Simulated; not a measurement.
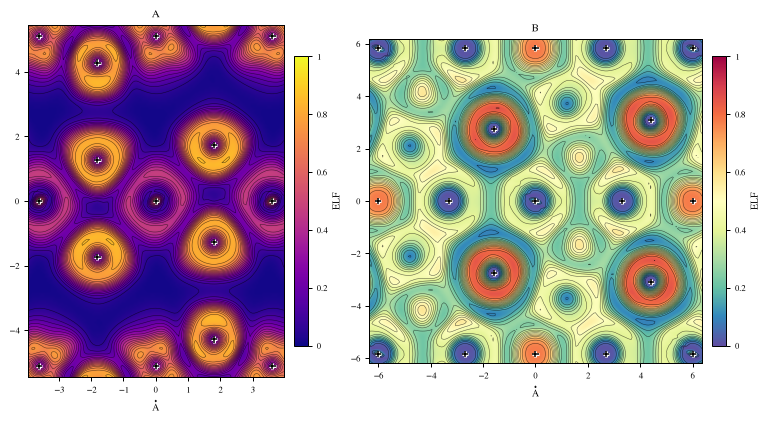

The electron localisation function of 2 systems, each on a plane through atoms (crosses mark nuclei in the plane).

Theory: DFT LDA, scalar-relativistic, plane waves, PAW.

System 1: La$_{2}$Ge$_{5}$Rh$_{3}$, the (101̄) plane of the conventional cell. Space group Ibam; a cell that goes back to a database of computed crystals (as listed there, or changed since), not necessarily the ambient phase; computed without spin polarisation.

```
La Ge Rh
1.0
    10.03947    0.00000    0.00000
     0.00000   12.00536    0.00000
     0.00000    0.00000    5.96296
La Ge Rh
8 20 12
Direct
  0.76841 0.13285 0.00000
  0.26841 0.63285 0.50000
  0.23159 0.86715 0.00000
  0.73159 0.36715 0.50000
  0.26841 0.36715 0.00000
  0.76841 0.86715 0.50000
  0.23159 0.13285 0.50000
  0.73159 0.63285 0.00000
  0.00000 0.00000 0.75000
  0.50000 0.50000 0.25000
  0.00000 0.00000 0.25000
  0.50000 0.50000 0.75000
  0.50000 0.22386 0.25000
  0.00000 0.72386 0.75000
  0.00000 0.27614 0.75000
  0.50000 0.77614 0.25000
  0.00000 0.27614 0.25000
  0.50000 0.77614 0.75000
  0.00000 0.72386 0.25000
  0.50000 0.22386 0.75000
  0.84211 0.39985 0.00000
  0.34211 0.89985 0.50000
  0.15789 0.39985 0.50000
  0.65789 0.89985 0.00000
  0.34211 0.10015 0.00000
  0.84211 0.60015 0.50000
  0.15789 0.60015 0.00000
  0.65789 0.10015 0.50000
  0.39254 0.35984 0.50000
  0.89254 0.85984 0.00000
  0.50000 0.00000 0.25000
  0.00000 0.50000 0.75000
  0.60746 0.35984 0.00000
  0.10746 0.85984 0.50000
  0.39254 0.64016 0.00000
  0.89254 0.14016 0.50000
  0.10746 0.14016 0.00000
  0.60746 0.64016 0.50000
  0.00000 0.50000 0.25000
  0.50000 0.00000 0.75000
```

System 2: Bi$_{2}$Ir$_{2}$O$_{7}$, the (11̄0) plane of the calculation cell. Space group Fd-3m; a cell that goes back to a database of computed crystals (as listed there, or changed since), not necessarily the ambient phase; computed without spin polarisation.

```yaml
crystal:
  lattice:
    - [0.00000, 5.11054, 5.11054]
    - [5.11054, 0.00000, 5.11054]
    - [5.11054, 5.11054, 0.00000]
  atoms:
    - { symbol: Bi, position: [0.12500, 0.62500, 0.62500] }
    - { symbol: Bi, position: [0.62500, 0.12500, 0.62500] }
    - { symbol: Bi, position: [0.62500, 0.62500, 0.12500] }
    - { symbol: Bi, position: [0.62500, 0.62500, 0.62500] }
    - { symbol: Ir, position: [0.62500, 0.12500, 0.12500] }
    - { symbol: Ir, position: [0.12500, 0.62500, 0.12500] }
    - { symbol: Ir, position: [0.12500, 0.12500, 0.62500] }
    - { symbol: Ir, position: [0.12500, 0.12500, 0.12500] }
    - { symbol: O, position: [0.20549, 0.20549, 0.79451] }
    - { symbol: O, position: [0.79451, 0.79451, 0.20549] }
    - { symbol: O, position: [0.20549, 0.79451, 0.20549] }
    - { symbol: O, position: [0.79451, 0.20549, 0.79451] }
    - { symbol: O, position: [0.79451, 0.20549, 0.20549] }
    - { symbol: O, position: [0.20549, 0.79451, 0.79451] }
    - { symbol: O, position: [0.04451, 0.04451, 0.45549] }
    - { symbol: O, position: [0.45549, 0.45549, 0.04451] }
    - { symbol: O, position: [0.04451, 0.45549, 0.04451] }
    - { symbol: O, position: [0.45549, 0.04451, 0.45549] }
    - { symbol: O, position: [0.45549, 0.04451, 0.04451] }
    - { symbol: O, position: [0.04451, 0.45549, 0.45549] }
    - { symbol: O, position: [0.75000, 0.75000, 0.75000] }
    - { symbol: O, position: [0.50000, 0.50000, 0.50000] }
```

> Match each panel to its system.

Panel A is system 2, Bi$_{2}$Ir$_{2}$O$_{7}$: the plane holds Bi, Ir and O. Ir–O (1.99 Å): the ELF peaks at about 0.85 in the valence shell of O, 0.6 Å from its nucleus, and is about 0.20 at the midpoint: no localised pair shows between them. Panel B is system 1, La$_{2}$Ge$_{5}$Rh$_{3}$: the plane holds La, Ge and Rh.

Of two timed runs behind this (LDA cell relaxation; inputs of 20 to 22 atoms), the shorter took 47 s of wall time and the longer 14 min, on 8 threads of Intel Xeon at 2.5 GHz (Skylake/Cascade Lake). Launch command: `dft run input.yaml --threads 8 --pin off --max-ram 22528MiB --backend cpu --events-out ev --progress --plain --runs-dir out`. The hosts were shared, so the times are rough. The program was a development build.
